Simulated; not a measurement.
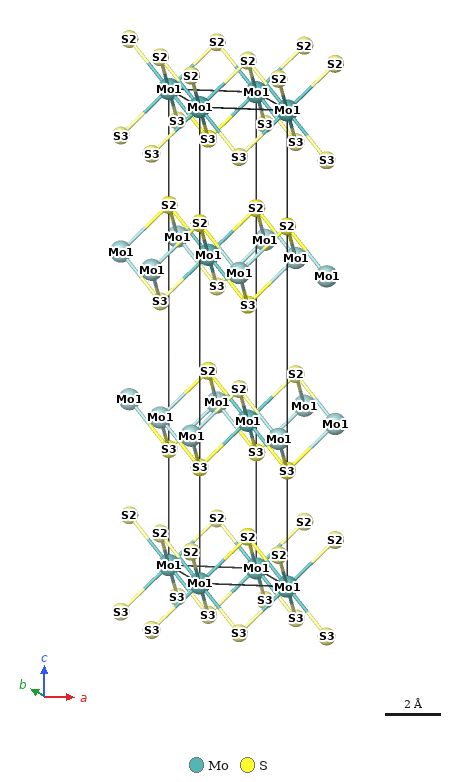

Figure 1. The structure (ball-and-stick view of the cell 3 times as large as that of the calculation, set on its symmetry axes, seen slightly off an axis; neighbours outside the cell are drawn fainter; atoms are numbered from 1 in the order of the input).

## Mending a single-point calculation on MoS2

System: MoS2 (R-3m, 3 atoms in the cell).
Method of run A: DFT, PBE, dispersion d3bj, plane waves, PAW.

The structure derives from an entry of the Crystallography Open Database. Text and figures count atoms from 1; the logs count them from 0 in places.

### Input, run A
```yaml
crystal:
  lattice:
    - [1.6254811896, 0.9384720024, 5.9589013495]
    - [-1.6254811896, 0.9384720024, 5.9589013495]
    - [0.0, -1.8769440048, 5.9589013495]
  atoms:
    - { symbol: Mo, position: [0.0, 0.0, 0.0] }
    - { symbol: S, position: [0.7563304588, 0.7563304588, 0.7563304588] }
    - { symbol: S, position: [0.2436695412, 0.2436695412, 0.2436695412] }
basis:
  ecutwfc: 420
kpoints:
  mp_grid: { grid: [18, 18, 18] }
hamiltonian:
  xc: pbe
  dispersion: d3bj
scf:
  occupations: { method: gaussian, width: 0.15 }
  convergence: { dr2_threshold: -1.0e-06 }
  max_iter: 100
output:
  forces: true
  eigenvalues: true
  stress: true
```

Command:
```bash
dft run input.yaml --threads 1 --pin off --max-ram 2560MiB --backend cpu --events-out ev --progress --plain --runs-dir out
```

Hardware: 1 thread of AMD EPYC (Zen 5), 32 GiB of memory available, shared host.

### Output (run A)
```
Error: invalid value for `scf.convergence.dr2_threshold`: must be finite and > 0; got -0.000001 eV
```

Diagnose this run and give a change of the input that cures it.

Answer. The input was spoiled on purpose: a threshold that can't be met (`scf.convergence.dr2_threshold`). The program refused the input: “invalid value for `scf.convergence.dr2_threshold`: must be finite and > 0; got -0.000001 eV”

A run of the same system that converges differs from this input as follows (lines with − go, lines with + come):
```diff
-  convergence: { dr2_threshold: -1.0e-06 }
-  max_iter: 100
```

### Output, shortened to warnings, some set-up lines, iterations and results (run B)
```
Basis set: ecut = 420 eV, 1093 PW (Γ), FFT grids on a1−a3, a2−a3, a3, exchange–correlation on 48×48×90 points (8 copies of the dense FFT grid, shifted against one another)
Symmetry: 12 space group operations
k-points: 580 of 5832
Initial density: superposition of atomic densities (neutral atoms: chi_scale 0, normalization atom), corrected by the library's trained network
[...]
SCF iter   1: F=—  HF=-6763.149146 eV  |F-HF|=—  |Δ(HF+E_count)|=         —  Δρ=4.94e-3  dr2=2.72e-2  ethr=1.77e-3  ⟨swp⟩=5.0  Hψ=51188  notcnv=0
SCF iter   2: F=—  HF=-6763.147677 eV  |F-HF|=—  |Δ(HF+E_count)|=   1.47e-3  Δρ=2.54e-3  dr2=8.86e-3  ethr=1.05e-4  ⟨swp⟩=1.0  Hψ=14507  notcnv=0
SCF iter   3: F=—  HF=-6763.147044 eV  |F-HF|=—  |Δ(HF+E_count)|=   6.33e-4  Δρ=3.82e-4  dr2=3.55e-4  ethr=3.41e-5  ⟨swp⟩=1.4  Hψ=11441  notcnv=0
SCF iter   4: F=—  HF=-6763.146996 eV  |F-HF|=—  |Δ(HF+E_count)|=   4.78e-5  Δρ=1.56e-4  dr2=1.82e-5  ethr=1.37e-6  ⟨swp⟩=2.0  Hψ=13648  notcnv=0
SCF iter   5: F=—  HF=-6763.147020 eV  |F-HF|=—  |Δ(HF+E_count)|=   2.39e-5  Δρ=4.54e-5  dr2=2.23e-6  ethr=7.01e-8  ⟨swp⟩=2.3  Hψ=14261  notcnv=0
SCF iter   6: F=—  HF=-6763.147021 eV  |F-HF|=—  |Δ(HF+E_count)|=   1.36e-6  Δρ=1.48e-5  dr2=1.36e-7  ethr=8.59e-9  ⟨swp⟩=2.0  Hψ=14147  notcnv=0
SCF iter   7: F=-6763.147021 eV  HF=-6763.147021 eV  |F-HF|=1.08e-8  |Δ(HF+E_count)|=   2.20e-7  Δρ=3.47e-6  dr2=8.25e-9  ethr=3.85e-10  ⟨swp⟩=4.8  Hψ=38086  notcnv=0
SCF 1 converged in 7 iterations: F = -6763.147021 eV  dr2 = 8.25e-9
SCF converged after 7 iterations
Free energy (F): -6763.147021 eV
Harris-Foulkes:  -6763.147021 eV  (|F-HF|=1.08e-8)
Internal energy: -6763.132979 eV  (E = F + TS)
E sigma→0 (E₀):  -6763.140000 eV
Entropy (-TS):   -0.014042 eV (-4.681 meV/atom)
Fermi energy:    10.745942 eV
--- Per-component energies (eV) ---
  E_band       = -159.692632
  E_kinetic    = 650.906300
  E_local      = -1784.666057  (includes V_loc(G=0)·N_el)
  E_nonlocal   = 199.304055
  E_hartree    = 665.029723
  E_xc         = -376.419782
  E_vxc        = -402.239184  (∫ρ·V_xc dr)
  E_paw        = -4401.290639  (= ΣΔE_a)
  E_vpaw       = -153.059296  (= ΣTr[D̂ρ^β])
  E_aug_tail   = 0.000052  (compensation charges beyond the density's cutoff)
  E_ewald      = -1714.744644
  E_disp       = -1.251987  (pairwise vdW)
  E_smearing   = -0.014042  (= −TS)
  E_closure    = 0.000000  (closes the sum)
  Σ components = -6763.147021   (vs F -6763.147021, Δ=0.00e0)
--- Forces (eV/Å), atoms counted from 1 ---
  atom   1  Mo     0.00000000     0.00000000    -0.00000000
  atom   2  S     -0.00000000     0.00000000    -0.82449486
  atom   3  S      0.00000000    -0.00000000     0.82449486
  max |Σ_I F_I| component: 2.22e-16 eV/Å
--- Stress (GPa, compression-positive) ---
       -9.443698       0.000000      -0.000000
        0.000000      -9.443698      -0.000000
       -0.000000       0.000000      -7.768204
  P = ⅓ Tr σ = -8.8852 GPa (-88.852 kbar)
```

### The two runs side by side

| quantity | run A | run B |
| --- | --- | --- |
| outcome | refused | converged |
| free energy per atom (eV) | – | −2254.3823 |
| gap on the mesh (eV) | – | 0.00 |
| pressure (GPa) | – | −8.89 |
| volume per atom (Å³) | – | 18.18 |
| largest force (eV/Å) | – | 0.824 |
| SCF iterations | – | 7 |
| irreducible k-points | – | 580 |
| plane waves at Γ | – | 1093 |

Notes on run B: The cell is under a tension of 8.9 GPa at this level, so it is not at its volume of zero pressure.
